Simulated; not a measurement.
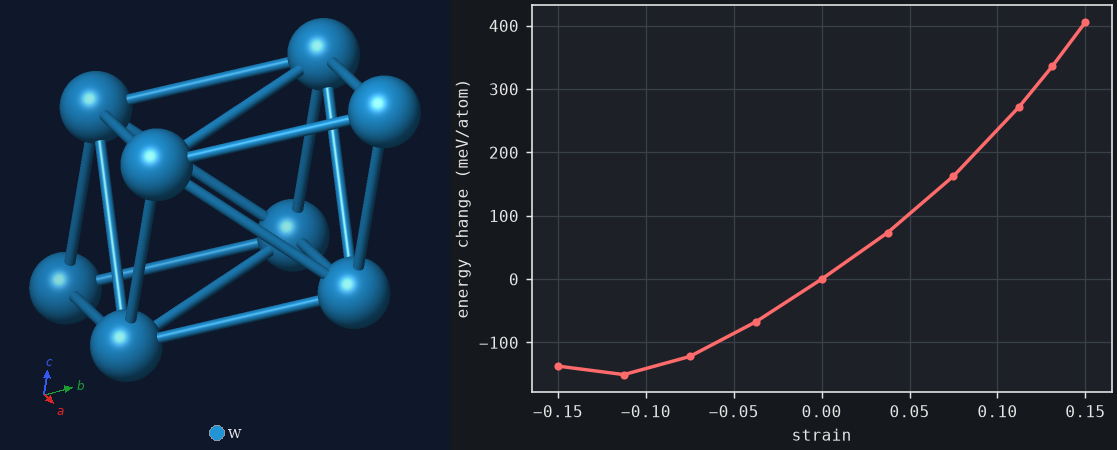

The plot gives the computed energy change against strain for W, space group Fm-3m (No. 225). The cell is drawn beside the plot.

Structure:
```
CELL_PARAMETERS angstrom
0.00000 2.03000 2.03000
2.03000 0.00000 2.03000
2.03000 2.03000 0.00000
ATOMIC_POSITIONS crystal
W 0.00000 0.00000 0.00000
```

Computed with an electronic-structure code: homogeneous strain of a crystal along one Voigt pattern with engineering shear, fractional coordinates fixed, by plane-wave density functional theory with PAW datasets, free energies less that of the undisturbed cell, pressure positive in compression; scalar-relativistic. Level: LDA, no spin polarisation.

wave cutoff 420 eV; k mesh 20×20×20; occupations Gaussian; smearing width 0.15 eV; k shift (0, 0, 0) (mesh steps); start as given; strain pattern (0, 1, 0, 0, 0, 0) (xx yy zz yz xz xy with engineering shear).

From this curve and the settings, what does the calculation give for the tensile stress summed over the strain pattern and pressure at the same points?

The tensile stress summed over the strain pattern rises from −9.8 GPa at strain −0.1500 to 36.7 GPa at 0.1500, and changes sign near −0.120. The pressure falls from 36.0 GPa at strain −0.1500 to −42.0 GPa at 0.1500, and changes sign near −0.063.

```tsv
strain	tensile stress summed over the strain pattern (GPa)	pressure (GPa)
-0.1500	-9.8	36.0
-0.1125	2.4	18.4
-0.0750	11.4	4.0
-0.0375	16.1	-8.0
0.0000	17.8	-17.8
0.0375	20.3	-25.9
0.0750	25.3	-32.5
0.1125	31.0	-37.8
0.1312	34.0	-40.0
0.1500	36.7	-42.0
```

Caveats: reference crystal is not relaxed.

Run times: 10 of the runs behind this (LDA single point) took 2.1 to 6.1 s of wall time each (median 5.1 s), on one thread (processor not recorded). Launch command: `dft run input.yaml --threads 1 --pin off --max-ram 1228MiB --backend cpu --events-out ev --progress --plain --runs-dir out`. The program was a development build.
